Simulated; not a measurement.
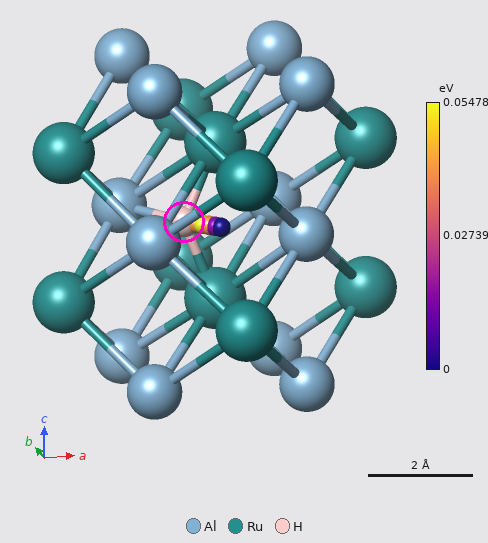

A nudged-elastic-band calculation for a defect cell of composition Al8HRu8 (17 atoms in the cell). Images are numbered from 0 (start) to 6 (end). The start is drawn whole; smaller spheres mark the moving atoms (H) in the later images, joined by lines and coloured by the energy of the image relative to the start. A ball-and-stick model of the atoms within 4.0 Å of the middle of the path, seen slightly off an axis. The moving atom is ringed, with any periodic copies. Bonds to atoms that aren't drawn are left out.

Theory: DFT PBEsol, scalar-relativistic, plane waves, PAW. Set-up: plane-wave cutoff 420 eV; k-point mesh 4 × 4 × 4; Gaussian smearing 0.1 eV; 5 movable images; climbing image.

> What moves, how far, and at what cost in energy?

The H atom travels furthest, 0.85 Å from end to end, along [1 −1 0], on a straight line. At the highest image its nearest neighbour (Ru) is 1.64 Å away, against 1.66 Å at the start, and the surrounding atoms stand up to 0.04 Å off the mean of their end positions. The two ends have the same energy, and the highest point, image 3, lies 0.055 eV above the start. The band converged in 3 iterations. The largest component of the band force went from 0.68 to 0.013 eV/Å. The climbing image converged on the top of the path. Its curvatures weren't checked.

Limits of the set-up: the periodic images lie only 6.0 Å apart, so the values are limited by the cell's size.

The run took 3 min on 4 threads of Intel(R) Xeon(R) 6975P-C (Granite Rapids), with other jobs on the host, peak memory 2.7 GiB.
